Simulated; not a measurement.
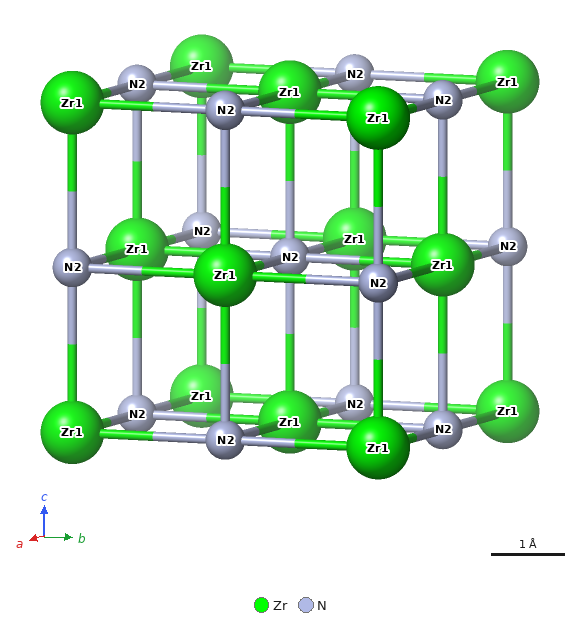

Figure 1. The input geometry (ball-and-stick view of the cell 4 times as large as that of the calculation, set on its symmetry axes, seen slightly off an axis; atoms are numbered from 1 in the order of the input). Near neighbours in the crystal (not all of them lie inside the picture): Zr has 6 N at 2.29 Å; N has 6 Zr at 2.29 Å.

# Phonon calculation, with input and output: ZrN

The run: phonon calculation of ZrN (Fm-3m, 2 atoms in the cell). Method and program: DFT PBE, scalar-relativistic, plane waves, PAW, no spin polarisation.

The structure derives from an entry of the Crystallography Open Database. It belongs to a series of runs on one base structure; here: zone-centre phonons at 1 GPa. Figures and captions count atoms from 1; the log counts them from 0 in places.

### Log
```
Engine: dft, x86_64-unknown-linux-gnu
Pseudopotentials: kind: paw
Pseudopotential: Zr, paw, valence charge 12, recommended cutoff 420 eV (normal), Zr.paw
Pseudopotential: N, paw, valence charge 5, recommended cutoff 420 eV (normal), N.paw
Functional definition: PBE
  parameter kappa = 0.804
  parameter beta = 0.06672455060314922
  exchange = pbe_x(kappa = kappa, mu = beta*pi^2/3)
  correlation = pbe_c(beta = beta)
Crystal: 2 atoms, lattice volume = 24.171 Å³
Basis set: ecut = 420 eV, 459 PW (Γ), exchange–correlation on 48×48×48 points (8 copies of the dense FFT grid, shifted against one another)
Bands: 13, of which v1, the nominal top of the filled ones, is band 9 counted from 1 (8 counted from 0)
Symmetry: 48 space group operations
k-points: 349 of 4096 (irreducible under 8 space group operations, time reversal used)
Non-local potential: Zr, projectors of the file, l = 0: 3, l = 1: 2, l = 2: 2, l = 3: 2
Non-local potential: N, projectors of the file, l = 0: 2, l = 1: 2, l = 2: 1
PAW form: soft (Blöchl's): semilocal exchange-correlation on the pseudo side does not see the compensation charge
PAW one-centre angular grid: Zr, 590 points (default); XC on 64 Gauss nodes
PAW one-centre angular grid: N, 110 points (default); XC on 64 Gauss nodes
Initial density: superposition of atomic densities (neutral atoms: chi_scale 0, normalization atom), corrected by the library's trained network
Initial wavefunctions: pseudopotential atomic-orbital guess
Functional: x = pbe(κ = 0.804, μ = 0.2195149727645171), c = pbe(β = 0.06672455060314922)
SCF iter   1: F=—  HF=-4571.335673 eV  |F-HF|=—  |Δ(HF+E_count)|=         —  Δρ=1.25e-3  dr2=4.13e-4  ethr=1.77e-3  ⟨swp⟩=5.0  Hψ=21751  notcnv=0
preconditioner: auto → none  [metal: Δε(μ)=0.013 eV  Ē_g=18.836 eV  σ=0.150 eV  W_gap=0.02  n_scr=8 (ndim 8)  ℏωp=29.3 eV  f_vac=0.000  D(μ)=0.65/eV (n_scr^D=0)  sad-step TF]
SCF iter   2: F=—  HF=-4571.335425 eV  |F-HF|=—  |Δ(HF+E_count)|=   2.48e-4  Δρ=7.84e-4  dr2=1.78e-4  ethr=2.43e-6  ⟨swp⟩=2.3  Hψ=9836  notcnv=0
SCF iter   3: F=—  HF=-4571.335424 eV  |F-HF|=—  |Δ(HF+E_count)|=   2.65e-7  Δρ=2.46e-4  dr2=1.22e-5  ethr=1.05e-6  ⟨swp⟩=2.1  Hψ=5667  notcnv=0
SCF iter   4: F=—  HF=-4571.335418 eV  |F-HF|=—  |Δ(HF+E_count)|=   6.93e-6  Δρ=5.44e-5  dr2=5.39e-7  ethr=7.20e-8  ⟨swp⟩=2.2  Hψ=7650  notcnv=0
SCF iter   5: F=—  HF=-4571.335419 eV  |F-HF|=—  |Δ(HF+E_count)|=   1.20e-6  Δρ=9.35e-6  dr2=1.32e-8  ethr=3.17e-9  ⟨swp⟩=2.0  Hψ=7571  notcnv=0
SCF iter   6: F=—  HF=-4571.335419 eV  |F-HF|=—  |Δ(HF+E_count)|=   1.06e-8  Δρ=2.89e-6  dr2=1.24e-9  ethr=7.78e-11  ⟨swp⟩=2.6  Hψ=6379  notcnv=0
SCF iter   7: F=—  HF=-4571.335419 eV  |F-HF|=—  |Δ(HF+E_count)|=  4.84e-10  Δρ=5.40e-7  dr2=3.44e-11  ethr=7.30e-12  ⟨swp⟩=2.4  Hψ=7576  notcnv=0
SCF iter   8: F=-4571.335419 eV  HF=-4571.335419 eV  |F-HF|=9.09e-13  |Δ(HF+E_count)|=  1.27e-11  Δρ=5.71e-8  dr2=3.98e-13  ethr=1.00e-12  ⟨swp⟩=5.0  Hψ=16724  notcnv=0
SCF 1 converged in 8 iterations: F = -4571.335419 eV  dr2 = 3.98e-13
  greatest PAW one-centre occupation: 0.996 electrons in one spin orbital (limit 2), on the Zr atom at site 0 (counted from 0), in its partial waves of l = 0
DFPT response loops at Γ: preconditioner auto → Kerker (q_TF=auto, 2.573 Å⁻¹) (partly filled bands, converged f_vac=0.000); β = 1.00, the filter's whole step (`scf.mixing.beta` (0.50) is not read by the response loops under this deck's `scf.mixing.preconditioner`; to damp them name `kerker` or `kerker_dos`, under which they read `scf.mixing.beta`, and type it under 1.00, their step now; both keys bind the ground state too); Broyden in place of MSR1
SCF converged after 8 iterations
Free energy (F): -4571.335419 eV
Harris-Foulkes:  -4571.335419 eV  (|F-HF|=9.09e-13)
Internal energy: -4571.287066 eV  (E = F + TS)
E sigma→0 (E₀):  -4571.311243 eV
Entropy (-TS):   -0.048352 eV (-24.176 meV/atom)
Fermi energy:    17.625998 eV
--- Per-component energies (eV) ---
  E_band       = -26.907029
  E_kinetic    = 467.418893
  E_local      = -624.690857  (includes V_loc(G=0)·N_el)
  E_nonlocal   = 123.166405
  E_hartree    = 188.097492
  E_xc         = -224.238354
  E_vxc        = -270.707160  (∫ρ·V_xc dr)
  E_paw        = -3080.424260  (= ΣΔE_a)
  E_vpaw       = -98.289400  (= ΣTr[D̂ρ^β])
  E_aug_tail   = 0.000118  (compensation charges beyond the density's cutoff)
  E_ewald      = -1420.616504
  E_smearing   = -0.048352  (= −TS)
  E_closure    = 0.000000  (closes the sum)
  Σ components = -4571.335419   (vs F -4571.335419, Δ=0.00e0)
--- Band table (eV; the first three rows and the last of 349) ---
  k-point 0: bands = ["-31.9696", "-9.5954", "-9.5954", "-9.5954", "1.3548", "14.9706", "14.9706", "14.9706", "17.2259", "17.2259", "17.2259", "19.2006", "19.2006"]
  k-point 1: bands = ["-31.9644", "-9.6444", "-9.5990", "-9.5990", "1.4342", "14.6232", "14.7348", "14.7348", "17.3470", "17.3470", "17.3487", "19.4941", "19.4941"]
  k-point 2: bands = ["-31.9495", "-9.7810", "-9.6092", "-9.6092", "1.6605", "13.8370", "14.2023", "14.2023", "17.5832", "17.6596", "17.6596", "20.2442", "20.2442"]
  k-point 348: bands = ["-31.7846", "-10.2348", "-10.2348", "-10.0106", "2.4828", "12.2020", "12.8824", "12.8824", "18.6402", "18.6402", "22.1414", "22.2120", "23.5162"]
--- Phonons (Γ-DFPT): 2 representative perturbations + reference, on 349 of 4096 k-points (Σ response iterations 6) ---
  k mesh reduced under 8 symmetry operations, with k and −k counted as one. Each operation leaves every solved perturbation unchanged. A smaller set is not used because it would not reduce the number of displacements times k-points to solve
  ASR residual: 4.658e-4 → 0.000e0 eV/Å²; symmetrization residual: 1.391e-6 eV/Å²
  ASR residual per site (eV/Å²): 4.66e-4 1.02e-4
  Γ frequencies (cm⁻¹): 0.00 0.00 0.00 478.40 478.40 478.40
  non-analytic LO–TO correction: not included (Born effective charges unavailable; polar crystals: no LO–TO splitting at Γ)
```

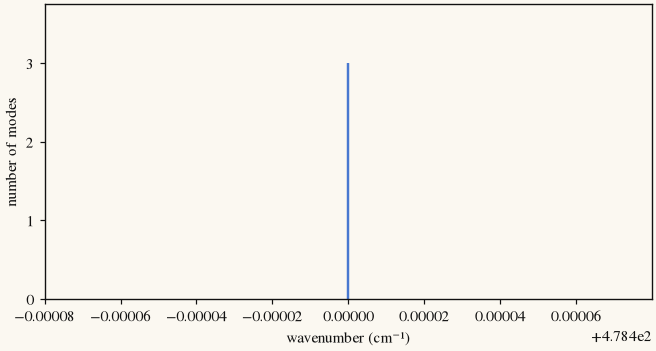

Figure 2. Optical phonons at the zone centre (no LO–TO term); neighbouring modes closer than 3 cm⁻¹ are counted in one stick. 3 modes from 478 to 478 cm⁻¹, none imaginary.

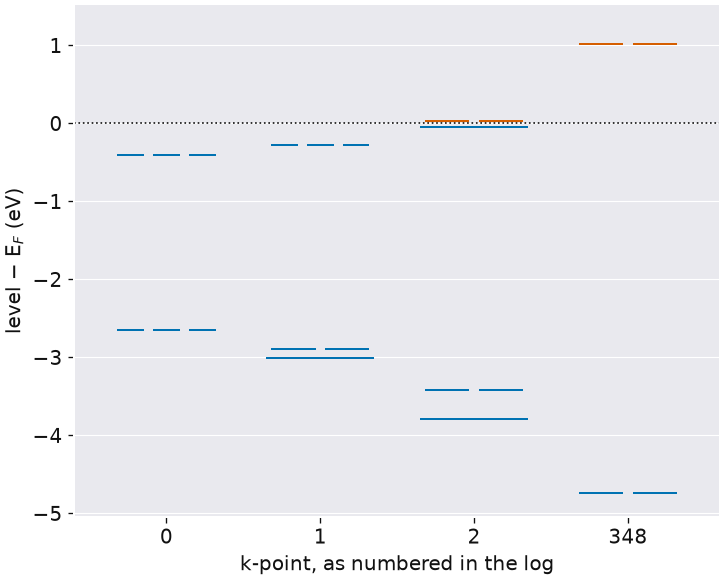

Figure 3. Kohn–Sham levels near the Fermi level (dotted) at the few k-points that the log prints; levels within 0.02 eV of each other stand side by side. The system is metallic on the full mesh.

The run was set up as follows.

### Input file
```yaml
crystal:
  lattice:
    - [0.0, 2.2948589002, 2.2948589002]
    - [2.2948589002, 0.0, 2.2948589002]
    - [2.2948589002, 2.2948589002, 0.0]
  atoms:
    - { symbol: Zr, position: [0.0, 0.0, 0.0] }
    - { symbol: "N", position: [0.5, 0.5, 0.5] }
basis:
  ecutwfc: 420
kpoints:
  mp_grid: { grid: [16, 16, 16] }
hamiltonian:
  xc: pbe
scf:
  occupations: { method: fermi_dirac, width: 0.15 }
output:
  eigenvalues: true
phonons:
  method: dfpt
  eigenvectors: true
```

Run as:
```bash
dft run input.yaml --threads 1 --pin off --max-ram 3072MiB --backend cpu --events-out ev --progress --plain --runs-dir out
```

### Key numbers

| quantity | value |
| --- | --- |
| outcome | converged |
| space group (tolerance 0.01 Å) | Fm-3m (225) |
| electrons treated | 17 |
| free energy | −4571.3354 eV |
| Fermi energy | 17.626 eV |
| gap on the k-point mesh | none (metallic) |
| hardware | 1 thread of AMD EPYC (Zen 3), 64 GiB of memory available, shared host |
| wall time | 60 s |
| peak memory | 0.71 GiB |

### Notes

Results are sensitive to the k-point mesh. The cell holds an odd number of electrons but the run has no spin polarisation.
